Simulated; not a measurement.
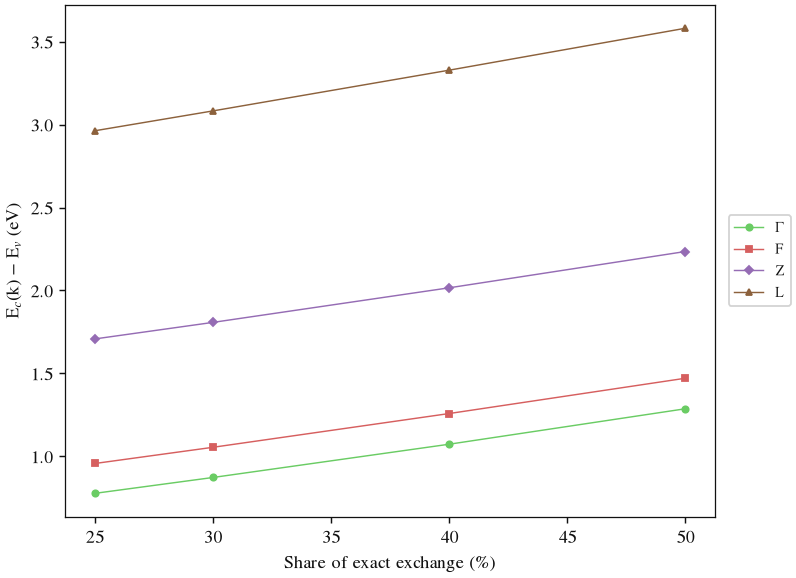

Lowest conduction level at each named k point, counted from the valence-band top at Γ. In reduced coordinates of the cell that was run, F is (0.5, 0.5, 0), Z is (0.5, 0.5, 0.5) and L is (0.5, 0, 0).

System: TlBiS₂, space group R-3m (No. 166), 4 atoms in the primitive cell; a = 4.104 Å, c = 21.872 Å (hexagonal axes). The share of short-range exact exchange is varied in a hybrid of HSE form (ω = 0.2 Å⁻¹). Computed with an electronic-structure code: built-in PAW, no spin polarisation, no spin-orbit coupling, 4×4×4 k mesh, 420 eV cutoff, Fermi-Dirac smearing of 0.05 eV.

### How does each level move from 25 % to 50 %?

Γ rises by 0.51 eV, F rises by 0.51 eV, Z rises by 0.52 eV and L rises by 0.62 eV.

### Which of these conduction levels is lowest, and does that change?

The lowest is the one at Γ, over the whole range, so among these points the gap stays direct.

### How fast do the levels move with the share?

Straight lines have slopes of +0.20 at Γ, +0.21 at F, +0.21 at Z and +0.25 at L (eV for each 10 % of exact exchange).

The values:
```csv
exact exchange,Γ (eV),F (eV),Z (eV),L (eV)
25 %,0.78,0.96,1.71,2.96
30 %,0.87,1.05,1.81,3.08
40 %,1.07,1.26,2.02,3.33
50 %,1.29,1.47,2.23,3.58
```

The k mesh is coarse, so the values aren't converged, least of all with exact exchange. Spin-orbit coupling is left out, which matters for Bi and Tl. The PAW data sets were made with another functional. So large a share of exact exchange usually overstates gaps.

Cost: 4 timed runs behind this (inputs of 4 atoms) needed 35 to 41 s of wall time each, on 2 threads of Arm Neoverse V2. Launch command: `dft run input.yaml --threads 2 --pin off --max-ram 5632MiB --backend cpu --events-out ev --progress --plain --runs-dir out`. The hosts were shared, and the program was a development build.
